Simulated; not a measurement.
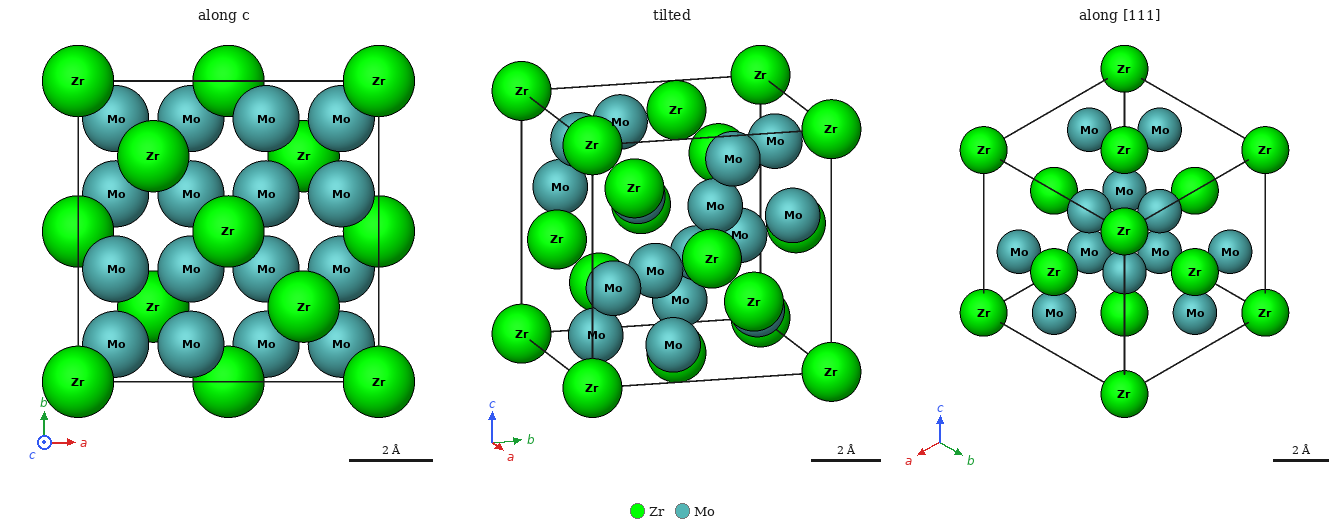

Shown here is a spheres-only view of the crystal, taken along the c axis, slightly off an axis and along [111]. Lines trace the edges of the conventional unit cell. Cell: a = 7.279 Å, b = 7.279 Å, c = 7.279 Å, α = 90.00°, β = 90.00°, γ = 90.00°.

Caption:

Formula: ZrMo$_{2}$. The atoms follow space group Fd-3m (No. 227); the Bravais lattice is face-centred cubic. In terms of structure types, this is cubic Laves phase (C15, MgCu₂ type). Cell content 8 Zr, 16 Mo; Z = 8. Around each Zr lie twelve Mo and four Zr (about 3.0 Å to Mo, 3.2 Å to Zr). The Mo atoms are each bonded to six Zr and six Mo (about 3.0 Å to Zr, 2.6 Å to Mo).

Origin of the cell: a structure as deposited in the Crystallography Open Database. The cell was then strained or its atoms displaced on purpose. It was run through an electronic-structure code as a DFT input.

At this level of theory the cell isn't at rest (compressed, at 33 GPa), so its distances can differ from those at equilibrium, the more so the softer the solid.

The PBE single point behind this (6 atoms in its input) took 15 s (wall time) on one thread (processor not recorded). The program was a development build.
